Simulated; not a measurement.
# ZrO2: 7 runs along one coordinate

System: ZrO2 (P2₁/c, 12 atoms in the cell).
Method: Kohn-Sham DFT of a periodic cell, PBE, built-in PAW, no spin polarisation.

The 7 runs differ only in the geometry, by an even scaling of the cell at fixed fractional positions. The structure derives from an entry of the Crystallography Open Database.

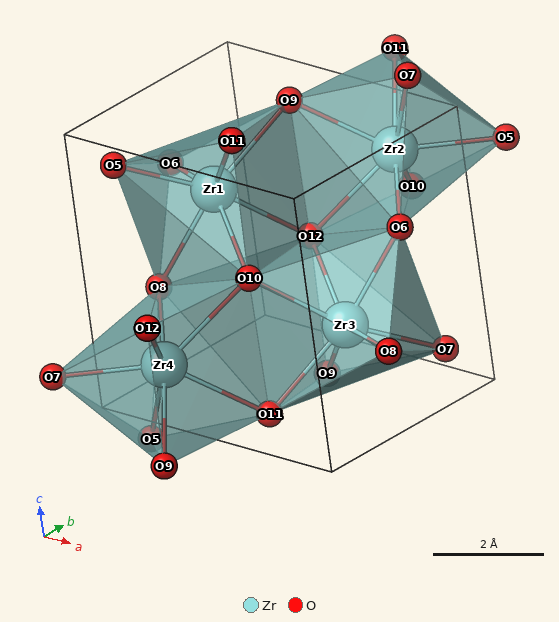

Figure 1. The structure of run 4 (polyhedral view of the cell of the calculation, seen at an oblique angle; polyhedra are completed across the faces of the cell; atoms are numbered from 1 in the order of the input).

### Input of run 4
```yaml
crystal:
  lattice:
    - [5.1487, 0.0, 0.0]
    - [0.0, 5.2023, 0.0]
    - [-0.8477618041, 0.0, 5.2551587544]
  atoms:
    - { symbol: Zr, position: [0.2762, 0.4603, 0.709] }
    - { symbol: Zr, position: [0.7238, 0.9603, 0.791] }
    - { symbol: Zr, position: [0.7238, 0.5397, 0.291] }
    - { symbol: Zr, position: [0.2762, 0.0397, 0.209] }
    - { symbol: O, position: [0.0694, 0.1685, 0.8463] }
    - { symbol: O, position: [0.9306, 0.6685, 0.6537] }
    - { symbol: O, position: [0.9306, 0.8315, 0.1537] }
    - { symbol: O, position: [0.0694, 0.3315, 0.3463] }
    - { symbol: O, position: [0.449, 0.7441, 0.9792] }
    - { symbol: O, position: [0.551, 0.2441, 0.5208] }
    - { symbol: O, position: [0.551, 0.2559, 0.0208] }
    - { symbol: O, position: [0.449, 0.7559, 0.4792] }
hamiltonian:
  xc: pbe
  pseudopotentials: { kind: paw }
kpoints:
  mp_grid: { grid: [5, 5, 5] }
scf:
  occupations: { method: fermi_dirac, width: 0.05 }
output:
  forces: true
  stress: true
  eigenvalues: true
```

Command:
```bash
dft run input.yaml --threads 4 --pin off --max-ram 11264MiB --backend cpu --events-out ev --progress --plain --runs-dir out
```

Run 2 differs from it as follows:
```diff
-    - [5.1487, 0.0, 0.0]
-    - [0.0, 5.2023, 0.0]
-    - [-0.8477618041, 0.0, 5.2551587544]
+    - [5.0791144428, 0.0, 0.0]
+    - [0.0, 5.1319900297, 0.0]
+    - [-0.836304159, 0.0, 5.184134389]
```

### Results, with one run withheld

```csv
run,volume per atom (Å³),"free energy per atom, from the lowest run given (meV)",pressure (GPa),gap on the mesh (eV)
1,11.026,61.03,22.02,3.92
2,11.261,?,?,?
3,11.495,14.66,10.04,3.77
4,11.730,3.76,4.92,3.69
5,11.965,0.00,0.29,3.62
6,12.199,2.70,−3.89,3.55
7,12.434,11.19,−7.65,3.48
```

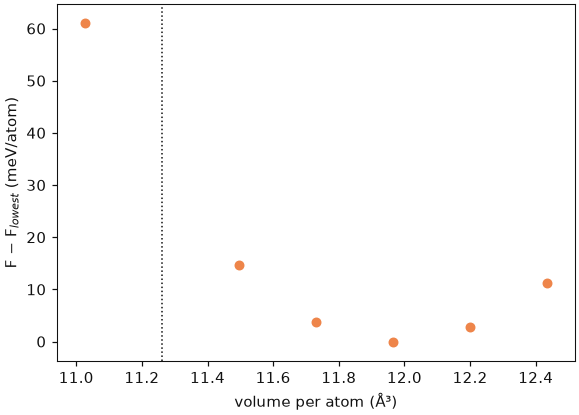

Figure 2. Free energy per atom of the runs given; the dotted line marks run 2.

What should run 2 give?

A cubic polynomial in V^(−2/3) (the Birch–Murnaghan form), fitted to the 6 runs given, misses them by at most 0.01 meV per atom. With x = V^(−2/3) − 0.19301 Å⁻², it reads F = 2.0769 + 2069.3 x + 5.154e+05 x² + 3.5985e+05 x³ (meV per atom). At run 2 it gives 33.41 meV per atom, and the run itself gives 33.45. The slope of the fit gives a pressure −dF/dV of 15.72 GPa there, and the run prints 15.73 GPa. The fit has its minimum at 11.980 Å³ per atom, where V d²F/dV² gives 223 GPa. Cell shape and fractional positions are held, so this is the stiffness under even scaling; the relaxed bulk modulus wasn't computed. The gap on the mesh goes, without turning, from 3.92 eV in run 1 to 3.48 eV in run 7; run 2 has 3.84 eV. These are gaps of this functional on this mesh, which can miss the band edges; they aren't the measured gap.

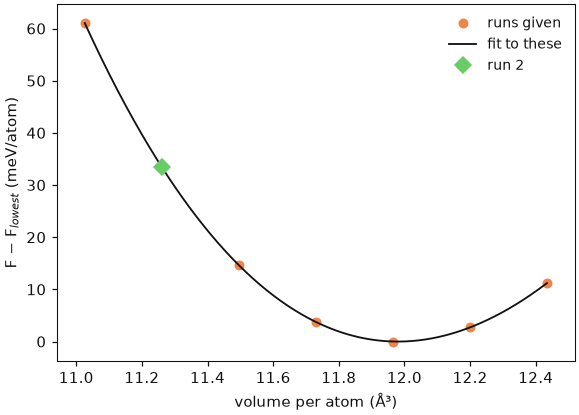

Figure 3. The fit and the withheld run.

### Output, shortened to warnings, some set-up lines, iterations and results (run 2)
```
Basis set: ecut = 420 eV, 2657 PW (Γ), exchange–correlation on 72×72×72 points (8 copies of the dense FFT grid, shifted against one another)
Symmetry: 4 space group operations
k-points: 39 of 125
Initial density: superposition of atomic densities (neutral atoms: chi_scale 0, normalization atom), corrected by the library's trained network
[...]
SCF iter   1: F=—  HF=-21295.717953 eV  |F-HF|=—  |Δ(HF+E_count)|=         —  Δρ=3.75e-3  dr2=6.73e-3  ethr=1.77e-3  ⟨swp⟩=5.3  Hψ=8978  notcnv=0  defer=10
SCF iter   2: F=—  HF=-21295.718466 eV  |F-HF|=—  |Δ(HF+E_count)|=   5.13e-4  Δρ=1.93e-3  dr2=1.28e-3  ethr=7.01e-6  ⟨swp⟩=2.0  Hψ=4556  notcnv=0  defer=32
SCF iter   3: F=—  HF=-21295.719437 eV  |F-HF|=—  |Δ(HF+E_count)|=   9.71e-4  Δρ=7.83e-4  dr2=3.27e-4  ethr=1.33e-6  ⟨swp⟩=2.0  Hψ=3021  notcnv=0
SCF iter   4: F=—  HF=-21295.719692 eV  |F-HF|=—  |Δ(HF+E_count)|=   2.55e-4  Δρ=1.01e-4  dr2=8.89e-6  ethr=3.41e-7  ⟨swp⟩=2.2  Hψ=3465  notcnv=0
SCF iter   5: F=—  HF=-21295.719706 eV  |F-HF|=—  |Δ(HF+E_count)|=   1.45e-5  Δρ=6.31e-5  dr2=4.28e-6  ethr=9.26e-9  ⟨swp⟩=2.0  Hψ=3736  notcnv=0
SCF iter   6: F=—  HF=-21295.719706 eV  |F-HF|=—  |Δ(HF+E_count)|=   2.67e-7  Δρ=1.56e-5  dr2=3.25e-7  ethr=4.46e-9  ⟨swp⟩=2.0  Hψ=3211  notcnv=0
SCF iter   7: F=-21295.719706 eV  HF=-21295.719706 eV  |F-HF|=2.88e-8  |Δ(HF+E_count)|=   2.03e-7  Δρ=4.15e-6  dr2=2.53e-8  ethr=1.04e-10  ⟨swp⟩=8.6  Hψ=8137  notcnv=0
SCF 1 converged in 7 iterations: F = -21295.719706 eV  dr2 = 2.53e-8
SCF converged after 7 iterations
Free energy (F): -21295.719706 eV
Harris-Foulkes:  -21295.719706 eV  (|F-HF|=2.88e-8)
Internal energy: -21295.719706 eV  (E = F + TS)
E sigma→0 (E₀):  -21295.719706 eV
Fermi energy:    13.046990 eV
--- Per-component energies (eV) ---
  E_band       = -302.130763
  E_kinetic    = 2767.410860
  E_local      = -4960.342396  (includes V_loc(G=0)·N_el)
  E_nonlocal   = 686.388815
  E_hartree    = 1671.369832
  E_xc         = -1251.428184
  E_vxc        = -1536.055576  (∫ρ·V_xc dr)
  E_paw        = -13077.563961  (= ΣΔE_a)
  E_vpaw       = -602.296961  (= ΣTr[D̂ρ^β])
  E_aug_tail   = 0.020066  (compensation charges beyond the density's cutoff)
  E_ewald      = -7131.574738
  E_smearing   = -0.000000  (= −TS)
  E_closure    = -0.000000  (closes the sum)
  Σ components = -21295.719706   (vs F -21295.719706, Δ=0.00e0)
--- Forces (eV/Å), atoms counted from 1 ---
  atom   1  Zr     0.21999119    -0.04179450     0.22277499
  atom   2  Zr    -0.21999119    -0.04179450    -0.22277499
  atom   3  Zr    -0.21999119     0.04179450    -0.22277499
  atom   4  Zr     0.21999119     0.04179450     0.22277499
  atom   5  O     -0.08143740     0.00928485    -0.18012148
  atom   6  O      0.08143740     0.00928485     0.18012148
  atom   7  O      0.08143740    -0.00928485     0.18012148
  atom   8  O     -0.08143740    -0.00928485    -0.18012148
  atom   9  O     -0.17661715    -0.11417729     0.01949931
  atom  10  O      0.17661715    -0.11417729    -0.01949931
  atom  11  O      0.17661715     0.11417729    -0.01949931
  atom  12  O     -0.17661715     0.11417729     0.01949931
  max |Σ_I F_I| component: 5.55e-17 eV/Å
--- Stress (GPa, compression-positive) ---
       15.807120       0.000000       0.257179
        0.000000      16.405502       0.000000
        0.257178       0.000000      14.964005
  P = ⅓ Tr σ = 15.7255 GPa (157.255 kbar)
```

Time and hardware: 7 timed runs behind this (PBE single point; inputs of 12 atoms) needed 4.3 to 5.3 s of wall time each (median 4.8 s), on 4 threads of Arm Neoverse V2. The hosts were shared, and the program was a development build.
